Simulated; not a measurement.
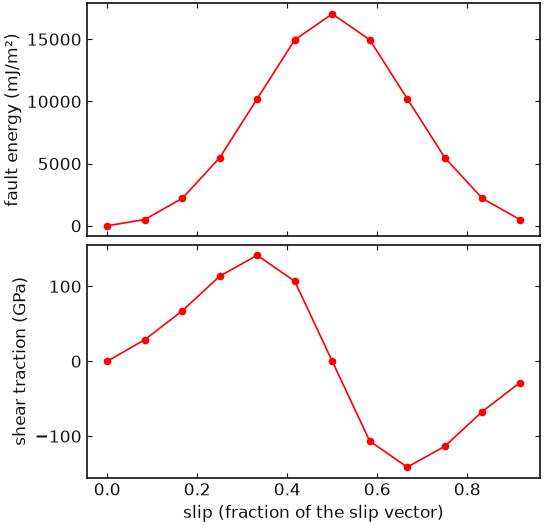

Caption: Fault energy and shear traction against slip for Al₃Ru₂, space group I4/mmm (No. 139).

The points at slip 0.5833, 0.6667, 0.75, 0.8333 and 0.9167 follow from computed ones by symmetry.

The highest fault energy among the points, a lower bound to the barrier to rigid slip along this vector, is 17000 mJ/m² at slip 0.5; no local minimum, hence no metastable fault, shows among the points. The shear traction goes from 0 GPa at slip 0.0000 to −29 GPa at 0.9167, not monotonically, with a high of 141 GPa at 0.3333 and a low of −141 GPa at 0.6667. The spacing at cut is 1.6 Å.

Calculation: rigid slide of a crystal across a plane by tilting cell vector c, one fault a cell, unrelaxed, by plane-wave density functional theory with PAW datasets, free energies less that of the undisturbed cell; scalar-relativistic. Level: PBEsol, no spin polarisation.

- wave cutoff: 420 eV
- k mesh: 15×15×4
- occupations: Gaussian
- smearing width: 0.15 eV
- k shift: (0, 0, 0) (mesh steps)
- start: relaxed
- height of the cut: 0 (fraction of cell vector c)
- slip vector: (1, -1) (multiples of cell vectors a and b)

Starting cell:
```xyz
10
Lattice="-3.0734 0.0000 0.0000 0.0000 -3.0734 0.0000 0.0000 0.0000 14.2517" Properties=species:S:1:pos:R:3 pbc="T T T"
Al   -1.5367   -1.5367    3.5629
Al   -3.0734   -3.0734   10.6887
Al   -1.5367   -1.5367    0.8018
Al   -3.0734   -3.0734    7.9276
Al   -1.5367   -1.5367    6.3241
Al   -3.0734   -3.0734   13.4499
Ru    0.0000    0.0000    5.0687
Ru   -1.5367   -1.5367   12.1946
Ru    0.0000    0.0000    2.0571
Ru   -1.5367   -1.5367    9.1829
```

Limits of the calculation: atoms far too close at some points of the scan.

Cost: 7 of the runs behind this (PBEsol single point; inputs of 10 atoms) took 29 to 60 s of wall time each (median 45 s), on 2 threads of Intel Xeon Platinum 8259CL (Skylake/Cascade Lake). Launch command: `dft run input.yaml --threads 2 --pin off --max-ram 5120MiB --backend cpu --events-out ev --progress --plain --runs-dir out`. The hosts were shared, and the program was a development build.
